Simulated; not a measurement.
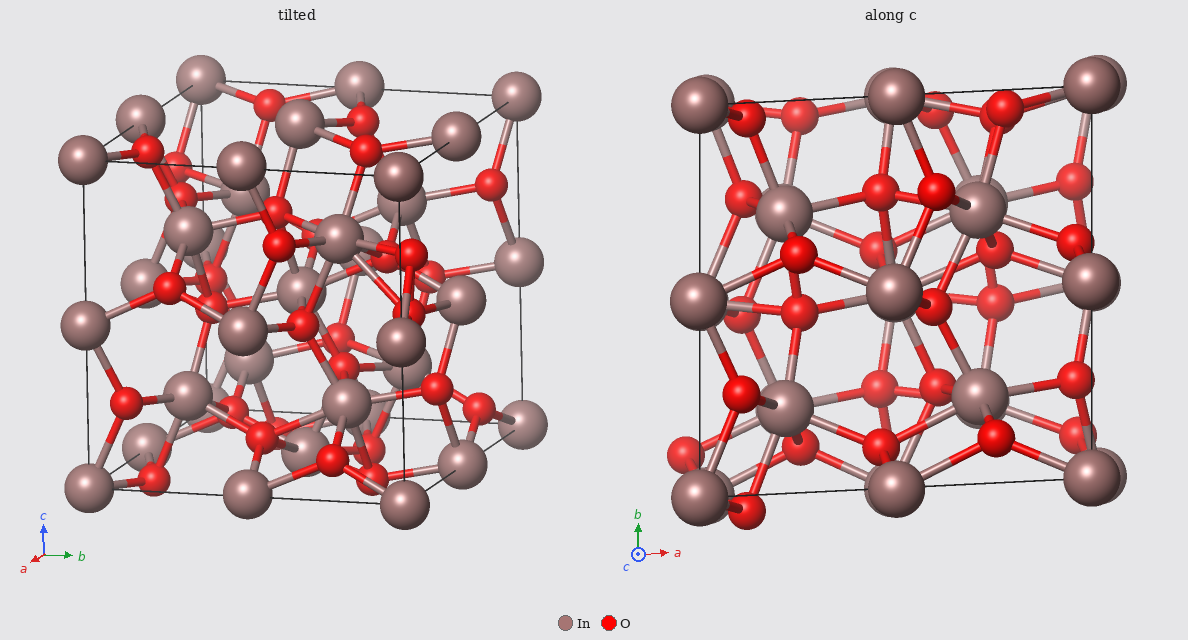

The image is a ball-and-stick drawing of a crystal, viewed slightly off an axis and along the c axis. The simulation cell is outlined; an atom on or near a face, edge or corner is repeated at each equivalent position. Cell: a = 8.102 Å, b = 8.102 Å, c = 8.102 Å, α = 86.97°, β = 86.97°, γ = 86.97°.

Caption:

Its composition is In₁₆O₂₅. With Z = 1, the cell contains 16 In, 25 O.

Origin of the cell: a structure listed in the Materials Project, repeated into a supercell with a point defect put in. The atoms were relaxed in a fixed cell with the program, DFT PBE, scalar-relativistic, plane waves, PAW.

The PBE relaxation behind this (41 atoms in its input) took 7.1 min on 4 threads of Arm Neoverse V1, with a peak memory of 2.6 GiB. The host was shared, so the time is rough. The program was a development build.
